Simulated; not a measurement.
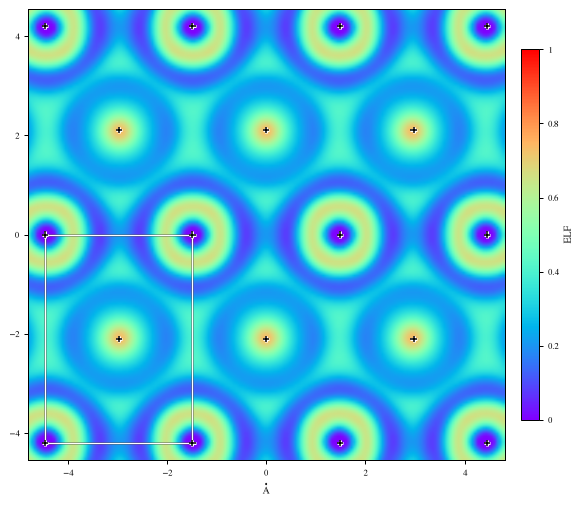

The electron localisation function on a plane through atoms (crosses mark nuclei in the plane).

Method: DFT PBEsol, scalar-relativistic, plane waves, PAW.

Candidates:
A. YCo5, a = 4.84 Å, b = 4.84 Å, c = 3.90 Å, α = 90.00°, β = 90.00°, γ = 120.00°. Space group P6/mmm; spin-polarised.
B. TiNi, a = 2.97 Å, b = 2.97 Å, c = 2.97 Å, α = 90.00°, β = 90.00°, γ = 90.00°. Space group Pm-3m; the program warned that a starting moment wasn't kept; spin-polarised, but the moments vanished.
C. Sr2CuO3, a = 3.44 Å, b = 3.88 Å, c = 12.39 Å, α = 90.00°, β = 90.00°, γ = 90.00°. Space group Immm; changed on purpose from its base cell (volume × 0.97, shape and atoms relaxed); computed pressure about 3 GPa in this cell; computed without spin polarisation.

> Which candidate gave the map?

Candidate B: TiNi on the (110) plane of the conventional cell, which holds Ti and Ni. Ti–Ni (2.57 Å): the ELF is about 0.25 at the midpoint: no localised pair shows between them.

Cost: 3 timed runs behind this (inputs of 2 to 6 atoms) needed 32 s to 4.8 min of wall time each, on 1 to 2 threads of various AMD EPYC, Arm Neoverse and Intel Xeon processors. The hosts were shared, so the times are rough. The program was a development build.
